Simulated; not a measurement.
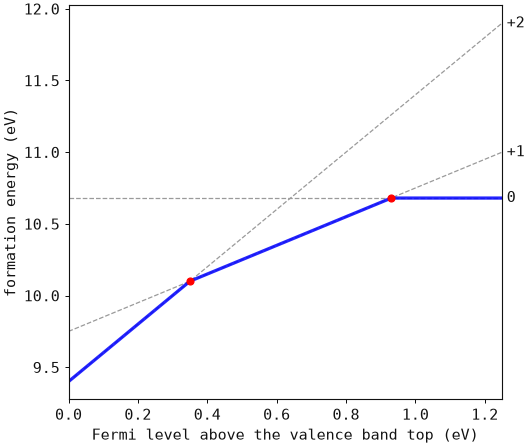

Figure. Formation energy of each charge state against the Fermi level for interstitial (added P) in BP. The thick line follows the lowest charge state; the axis spans the host's computed gap.

The stable charge changes at 0.35 eV (+2/+1) and 0.93 eV (+1/0) above the valence band top. Of the charges run, the lowest is +2 at the valence band top, +1 at mid-gap and 0 at the conduction band bottom, 1.25 eV higher. With the Fermi level at mid-gap the formation energy is 10.4 eV against the elements' standard states.

Method: charge states of a point defect in a periodic supercell, each relaxed, energies over the elements' standard states with the Fermi level at the host's valence band top, point-charge and potential alignment terms added, no band filling term, levels over that top; plane waves with PAW datasets; energies extrapolated to zero smearing. Level: PBE, allowed.

```
                   setting                                               value
   host atoms in supercell                                                  32
               wave cutoff                                              420 eV
                    k mesh                                               3×3×3
               occupations                                            Gaussian
            smearing width                                             0.01 eV
                   k shift                              (0, 0, 0) (mesh steps)
        start displacement                                                 0 Å
               defect kind                                        interstitial
             added element                                                   P
              defect place  (0.5, 0.5, 0.5) (fraction of the host cell vector)
                  host gap                                            1.249 eV
static dielectric xx yy zz                                  (9.26, 9.26, 9.26)
```

Cell as given: a = 3.216 Å, b = 3.216 Å, c = 3.216 Å, α = 60.00°, β = 60.00°, γ = 60.00°; 2 atoms.

Keep in mind: charged cell in a neutralising background; coarse k mesh; fractional moment from partly filled bands; narrow smearing for a metal; potential alignment in doubt; small supercell; symmetry that the supercell leaves at the site kept.

Wall times: PBE single point (32 atoms), 3.9 s; PBE relaxation (3 runs, 33 atoms), 19 to 93 s each. They ran on 4 threads of Arm Neoverse V1. Launch command: `dft run input.yaml --threads 4 --pin off --max-ram 8192MiB --backend cpu --events-out ev --progress --plain --runs-dir out`. The times give a sense of scale, and aren't a controlled comparison. The machines were shared with other jobs. The program was a development build.
